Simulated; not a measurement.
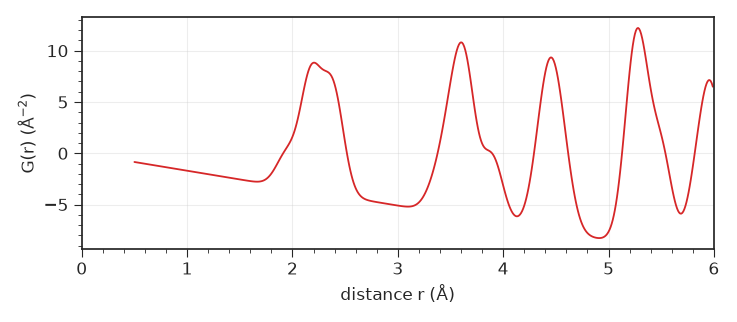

The curve is a calculated X-ray PDF: distances of the static structure, each pair weighted by the product of the atomic numbers (X-ray weights at Q = 0), broadened by Gaussians with σ = 0.10 Å. There is no Q-range truncation.

Candidate structures:

A. 
```
CELL_PARAMETERS angstrom
3.89566 0.00000 0.00000
0.00000 3.89566 0.00000
0.00000 0.00000 3.89566
ATOMIC_POSITIONS crystal
C 0.00000 0.00000 0.00000
C 0.50000 0.50000 0.50000
C 0.25000 0.00000 0.50000
C 0.75000 0.00000 0.50000
C 0.50000 0.25000 0.00000
C 0.50000 0.75000 0.00000
C 0.00000 0.50000 0.25000
C 0.00000 0.50000 0.75000
```

B. 
Space group P6_3/mmc (No. 194). a = 2.512 Å, b = 2.512 Å, c = 4.180 Å, α = 90.00°, β = 90.00°, γ = 120.00°
```
atom  site  symmetry       x       y       z
   C    4f       3m.  0.3333  0.6667  0.0627
```

Origins: A, the end point of a relaxation with the program, DFT, r2SCAN, plane waves (500 eV) with PAW, scalar-relativistic; the starting structure was generated, so it need not be a known form of this composition; B, the geometry relaxed with DFT, PBE, plane waves (420 eV) with PAW, scalar-relativistic.

Q: Which candidate gives this PDF?

A: Candidate A, C, Pm-3n (first clear peaks at 2.21 Å (C–C) and 3.60 Å (C–C)). B would give first clear peaks at 1.54 Å (C–C) and 2.53 Å (C–C).

Wall times: PBE relaxation (4 atoms), 5.5 s on one thread of Intel Xeon Platinum 8259CL (Skylake/Cascade Lake); r2SCAN relaxation (8 atoms), 27 s on 2 threads (processor not recorded). The times give a sense of scale, and aren't a controlled comparison. Some hosts were shared with other jobs. The program was a development build.
